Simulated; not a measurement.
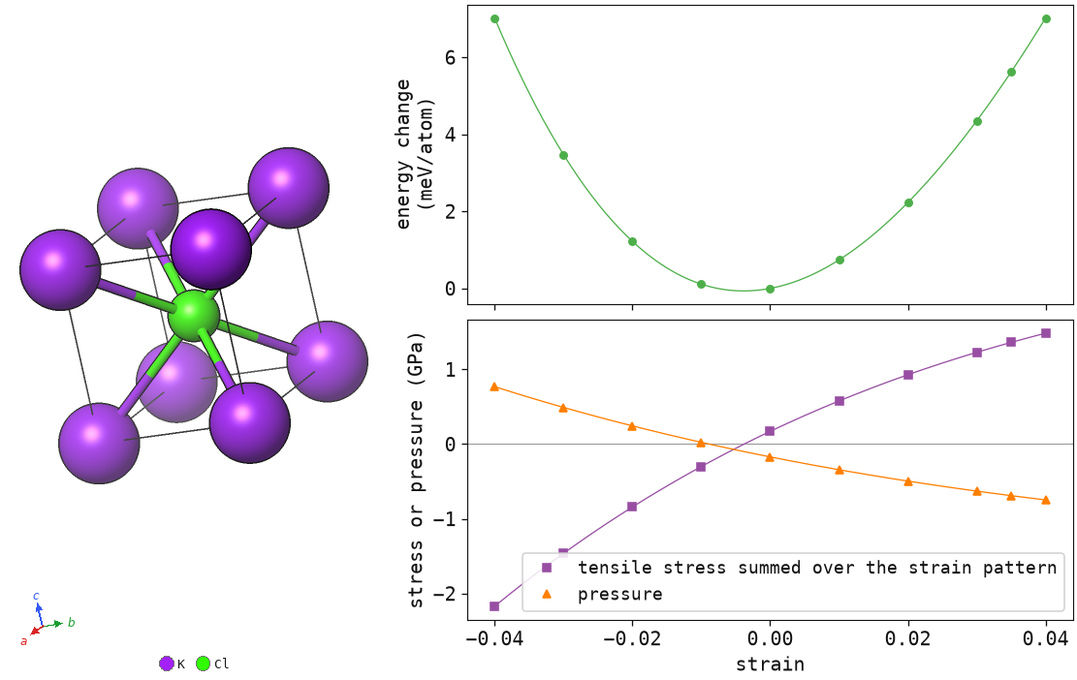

The picture above shows the energy change, tensile stress summed over the strain pattern and pressure against strain for KCl, space group Fm-3m (No. 225). The cell is drawn beside the plot.

Structure:
```xyz
2
Lattice="0.0000 3.1561 3.1561 3.1561 0.0000 3.1561 3.1561 3.1561 0.0000" Properties=species:S:1:pos:R:3 pbc="T T T"
K     0.0000    0.0000    0.0000
Cl    3.1561    3.1561    3.1561
```

Method: homogeneous strain of a crystal along one Voigt pattern with engineering shear, fractional coordinates fixed, by plane-wave density functional theory with PAW datasets, free energies less that of the undisturbed cell, pressure positive in compression; scalar-relativistic. Level: r2SCAN, no spin polarisation.

```json
{"setting": "wave cutoff", "value": "500 eV"}
{"setting": "k mesh", "value": "6×6×6"}
{"setting": "occupations", "value": "Gaussian"}
{"setting": "smearing width", "value": "0.05 eV"}
{"setting": "k shift", "value": "(0, 0, 0) (mesh steps)"}
{"setting": "start", "value": "as given"}
{"setting": "strain pattern", "value": "(0, 1, 0, 0, 0, 0) (xx yy zz yz xz xy with engineering shear)"}
```

### Where does the curve of the energy change have its lowest point?

The lowest computed point is at strain 0.000 (0.00 meV/atom).

### How does the tensile stress summed over the strain pattern vary with strain?

It rises from −2.169 GPa at strain −0.040 to 1.485 GPa at 0.040, and changes sign near −0.004.

Note: reference crystal is not relaxed.

The computed values:

```tsv
strain	energy change (meV/atom)	tensile stress summed over the strain pattern (GPa)	pressure (GPa)
-0.040	7.01	-2.169	0.769
-0.030	3.47	-1.461	0.491
-0.020	1.22	-0.841	0.244
-0.010	0.11	-0.300	0.024
0.000	0.00	0.171	-0.171
0.010	0.74	0.578	-0.343
0.020	2.23	0.929	-0.495
0.030	4.35	1.229	-0.629
0.035	5.62	1.362	-0.690
0.040	7.02	1.485	-0.747
```

Run times: 10 of the runs behind this (r2SCAN single point; inputs of 2 atoms) took 5 to 9.6 s of wall time each (median 7.9 s), on one thread of Arm Neoverse N1 or Arm Neoverse V1. Launch command: `dft run input.yaml --threads 1 --pin off --max-ram 2560MiB --backend cpu --events-out ev --progress --plain --runs-dir out`. The hosts were shared, and the program was a development build.
